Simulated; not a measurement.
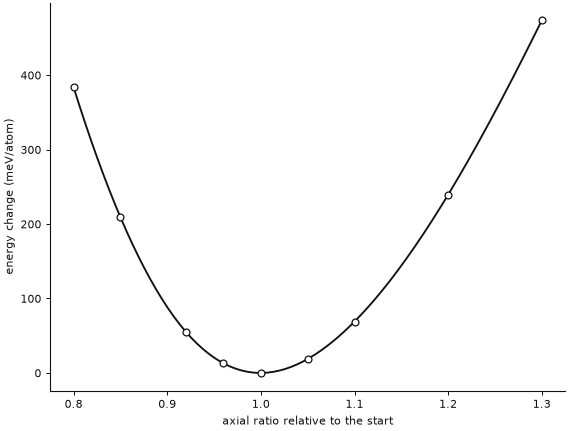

The figure shows the energy change against relative axial ratio.

Calculation: deformation of a crystal at fixed volume, lengths along the axis scaled against those across it, fractional coordinates fixed, by plane-wave density functional theory with PAW datasets, free energies less that of the undisturbed cell, pressure positive in compression; scalar-relativistic. Level: LDA, no spin polarisation.

For which of these solids was it computed?
A. SnO₂, P4_2/mnm (No. 136), 11.9 Å³/atom, path axial
B. CaF₂, Pmc2_1 (No. 26), 13.2 Å³/atom, path axial
C. Si, I4/mmm (No. 139), 20.8 Å³/atom, path tetragonal

Answer. C, Si: energy change from 0 meV/atom to 474 meV/atom. The others give: CaF₂, energy change from 0 meV/atom to 106 meV/atom; SnO₂, energy change from 0 meV/atom to 334 meV/atom.

For CaF₂, limits of the calculation: the atomic fractions, and in a volume scan the shape, are frozen while scaling, which makes layered, chain and framework solids too stiff.

For Si, limits of the calculation: narrow smearing for a metal; the atomic fractions, and in a volume scan the shape, are frozen while scaling, which makes layered, chain and framework solids too stiff.

For SnO₂, limits of the calculation: the atomic fractions, and in a volume scan the shape, are frozen while scaling, which makes layered, chain and framework solids too stiff.

Cost: 25 of the runs behind this (LDA single point; inputs of 4 to 6 atoms) took 22 to 38 s of wall time each (median 26 s), on one thread of AMD EPYC (Zen 3) or Intel Xeon at 2.5 GHz (Skylake/Cascade Lake). Launch command: `dft run input.yaml --threads 1 --pin off --max-ram 2560MiB --backend cpu --events-out ev --progress --plain --runs-dir out`. The hosts were shared, so the times are rough. The program was a development build.
